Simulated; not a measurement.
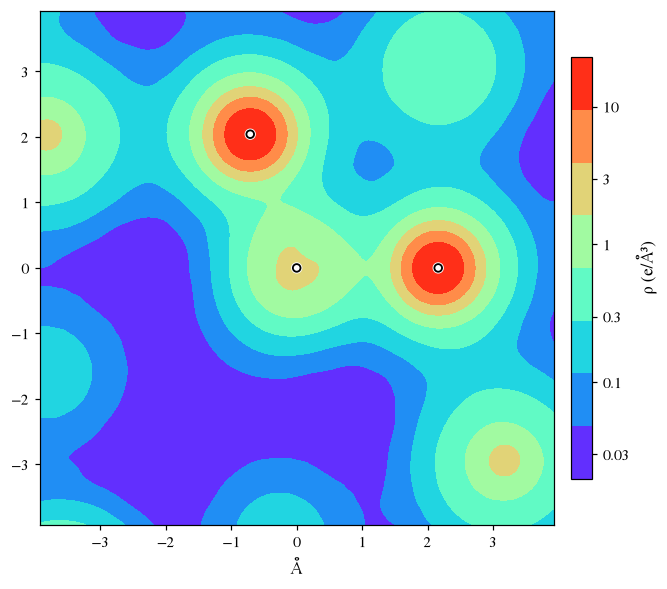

A point defect in GeSb4Te7, in a 48-site supercell (relaxed): valence pseudo-density, on a plane through the defect site (centre) and two of its neighbours; periodic copies of the defect may show near the edges. Circles mark nuclei.

Host space group P-3m1; k mesh 3×3×1, Gaussian smearing of 0.05 eV; spin-polarised. The host cell comes from a database of computed structures, not from a measurement. Periodic copies of the defect are only 8.6 Å apart, so its states may overlap. The defect started at one place with small seeded moments; other sites and spin states weren't tried.

The calculation used DFT PBE, scalar-relativistic, plane waves, PAW.

Question: Which defect is it: interstitial Li, C on a tellurium site or an antimony vacancy?

Answer: C on a tellurium site: the site holds an atom whose density differs from that of its host twins. Counted by group (filled d shells left out), the cell holds 2 valence electrons fewer than the perfect one, and no moment.

Run times: 3 timed runs behind this (inputs of 48 atoms) took 26 s to 35 min of wall time each, on 8 threads of Arm Neoverse V2. Launch command: `dft run input.yaml --threads 8 --pin off --max-ram 16384MiB --backend cpu --events-out ev --progress --plain --runs-dir out`. The machines were shared, and the program was a development build.
